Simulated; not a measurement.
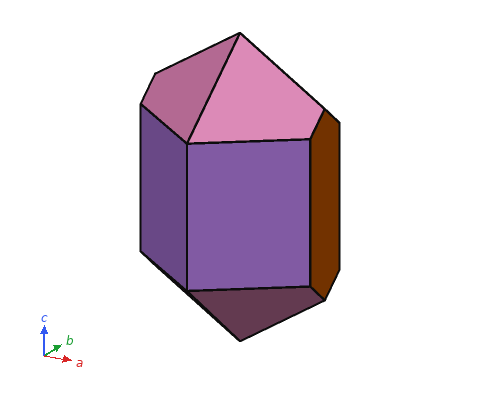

The shape was computed with the Donnay–Harker form of the Bravais–Friedel law: planes with larger spacing d grow more slowly and so show as larger faces; centring, glide planes and screw axes halve or divide d. Faces of one form share a colour. Cell of K2PAu: space group Cmcm (No. 63), a = 9.787 Å, b = 7.395 Å, c = 6.168 Å, α = 90.00°, β = 90.00°, γ = 90.00°. Source: a calculation's input that goes back to an entry of the Crystallography Open Database (an earlier step may have relaxed or displaced it). Forms under 0.4 % of the area are left out.

Index the forms that can be seen.

Answer. purple: {110} (d = 5.90 Å, 45 % of the area); pink: {111} (d = 4.26 Å, 43 % of the area); orange: {200} (d = 4.89 Å, 12 % of the area).

Run time: the PBEsol single point behind this (16 atoms in its input) needed 3 s (wall time) on 4 threads of Intel Xeon 6975P-C (Granite Rapids). The host was shared, and the program was a development build.
